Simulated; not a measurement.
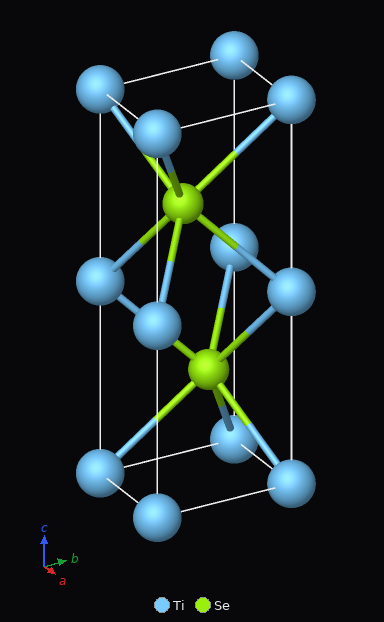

A ball-and-stick rendering, viewed slightly off an axis. One conventional unit cell is framed, with atoms on its boundary repeated. Cell: a = 3.36 Å, b = 3.36 Å, c = 6.75 Å, α = 90.00°, β = 90.00°, γ = 120.00°.

The cell started as a structure as deposited in the Crystallography Open Database. Earlier steps of the study, as a rule a relaxation of our own, may have changed the cell and positions, so they can lie some per cent off the listed ones. An electronic-structure calculation with the program was run on it.

### Explain the picture.

The formula is TiSe. The space group is P6_3/mmc (No. 194); the lattice is primitive hexagonal. Its structure type: nickel arsenide (NiAs) type. The cell comprises 2 formula units: 2 Ti, 2 Se. Around each Ti lie six Se in a distorted octahedral arrangement at about 2.6 Å. Each Se is bonded to six Ti in a trigonal prismatic arrangement at about 2.6 Å. Some metal-metal contacts may not be counted. The bonds build a three-dimensional framework.

Method: DFT PBEsol, scalar-relativistic, plane waves, PAW; a basis cut at 420 eV, k-points on a 12×12×8 grid, Gaussian smearing of 0.1 eV, no spin polarisation.

### What is the electronic character?

No gap: in this calculation bands cross the Fermi level.

### How are the electrons shared out in a Bader analysis?

Ti +1.25 e; Se -1.25 e.

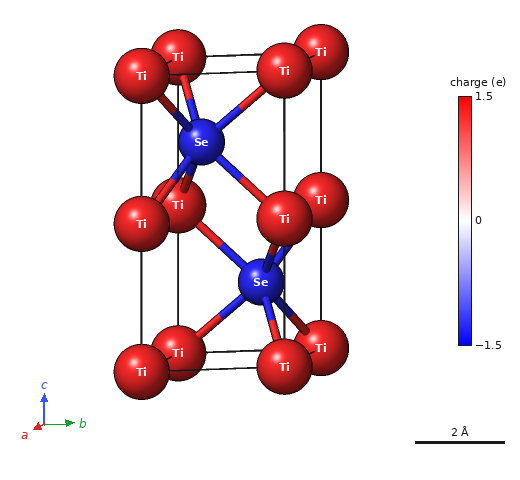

The atoms coloured by those charges. The run's cell of 4 atoms is drawn.

### Has the structure come to rest?

Yes. All forces vanish to within 0.01 eV/Å. The pressure is 0.0 GPa, close to zero.

A run of the PBEsol single point behind this (4 atoms in its input) took 63 s of wall time on one thread of Arm Neoverse V1, with a peak memory of 0.6 GiB. The command was `dft run input.yaml --threads 1 --pin off --max-ram 2560MiB --backend cpu --events-out ev --progress --plain --runs-dir out`. The host was shared, so the time is rough. The program was a development build.
